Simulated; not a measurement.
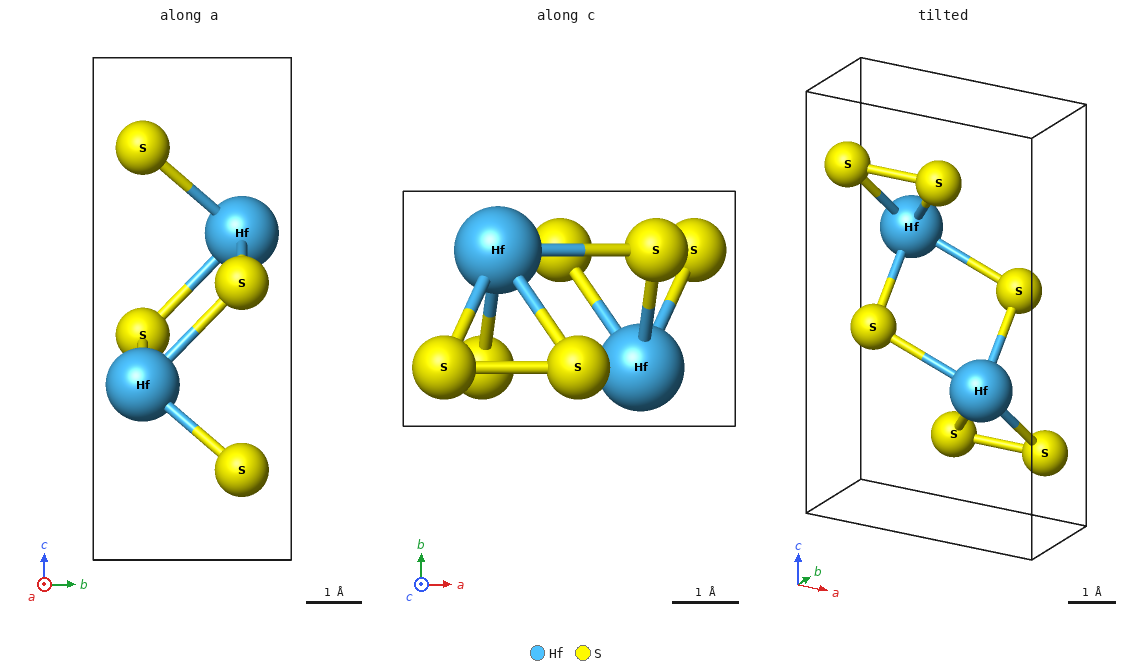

We look at a ball-and-stick model of the crystal along the a axis, along the c axis and slightly off an axis. The conventional unit cell is drawn as a box.

Counted as bonded: Hf–S up to 3.27 Å, S–S up to 2.44 Å (cut-off distances).

Count the atoms and give the formula.

Answer. HfS$_{3}$. The cell holds 2 Hf, 6 S, counting shared atoms by their share.

What kind of lattice is this?

Answer. Primitive monoclinic.

Identify the space group.

Answer. P2_1/m (No. 11), with Hf on 2e, S on 2e, S on 2e and S on 2e.

What kind of network do the bonds form?

Answer. The contacts within bonding distance build HfS3 layers parallel to (001).

Its origin is a structure listed in the Materials Project. A relaxation with DFT r2SCAN, scalar-relativistic, plane waves, PAW gave the geometry drawn.

A run of the r2SCAN cell relaxation behind this (8 atoms in its input) took 2.8 min (wall time) on 2 threads of Arm Neoverse V2, with a peak memory of 1.2 GiB. The host was shared, and the program was a development build.
